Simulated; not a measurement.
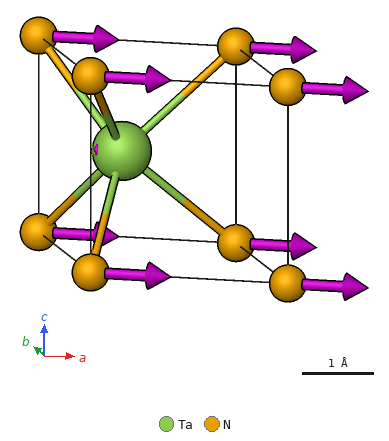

The lowest optical mode of a crystal of TaN relaxed at 1 GPa, space group P-6m2 (No. 187), at the zone centre. The purple arrows are the displacements of the atoms (eigenvector over the root of the mass), of arbitrary overall length and sign. The picture is a ball-and-stick view of the cell of the calculation, seen slightly off an axis.

Theory: DFT PBEsol, scalar-relativistic, plane waves, PAW.

The input:
```yaml
crystal:
  lattice:
    - [2.9214651756, 0.0, 0.0]
    - [-1.4607325878, 2.5300630583, 0.0]
    - [0.0, 0.0, 2.8678942827]
  atoms:
    - { symbol: Ta, position: [0.3333333333, 0.6666666667, 0.5] }
    - { symbol: "N", position: [0.0, 0.0, 0.0] }
basis:
  ecutwfc: 420
kpoints:
  mp_grid: { grid: [18, 18, 14] }
hamiltonian:
  xc: pbesol
scf:
  occupations: { method: fermi_dirac, width: 0.15 }
output:
  eigenvalues: true
phonons:
  method: dfpt
  eigenvectors: true
```

Run as
```bash
dft run input.yaml --threads 1 --pin off --max-ram 3072MiB --backend cpu --events-out ev --progress --plain --runs-dir out
```

The frequencies depend somewhat on the k-mesh and the smearing.

Is this crystal at a minimum with respect to the drawn distortion?

Yes: this softest mode has a real frequency, and so have all others here. That speaks for this wave vector alone: the rest of the zone isn't judged here. This is the E′ mode (doubly degenerate; one member of the set is drawn) at 533 cm⁻¹, the lowest optical level, infrared- and Raman-active by symmetry. The N sublattice moves against the Ta sublattice, along a; the kinetic energy is shared as N 93 %, Ta 7 %. In this calculation the crystal has no gap, so free carriers would screen its infrared response.

The PBEsol phonon run behind this took 77 s (wall time) on one thread of Arm Neoverse V2, with a peak memory of 0.84 GiB. The host was shared, so the time is rough. The program was a development build.
